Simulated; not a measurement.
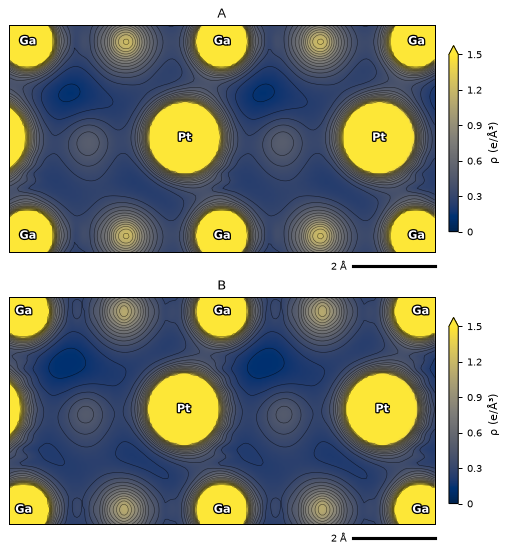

GaPt. The valence charge density (pseudo) of two cells that differ in size, on the (010) plane of each (indices in the axes of the calculation cell), at one length scale and on one colour scale: B has 14.4 Å³ an atom and A 13.5.

Computed with an electronic-structure code, DFT r2SCAN, scalar-relativistic, plane waves, PAW.

Question: What changes from the larger cell to the smaller?

Answer: From the larger cell to the smaller, the shortest Ga–Pt contact goes from 2.58 to 2.54 Å, and the density at its midpoint from 0.43 to 0.47 e/Å³; the pressure goes from 6 to 23 GPa.

Of two timed runs behind this (r2SCAN relaxation), the shorter took 1.7 min of wall time and the longer 1.8 min, on 2 threads of Intel Xeon Platinum 8488C (Sapphire Rapids). Shared hosts; development build.
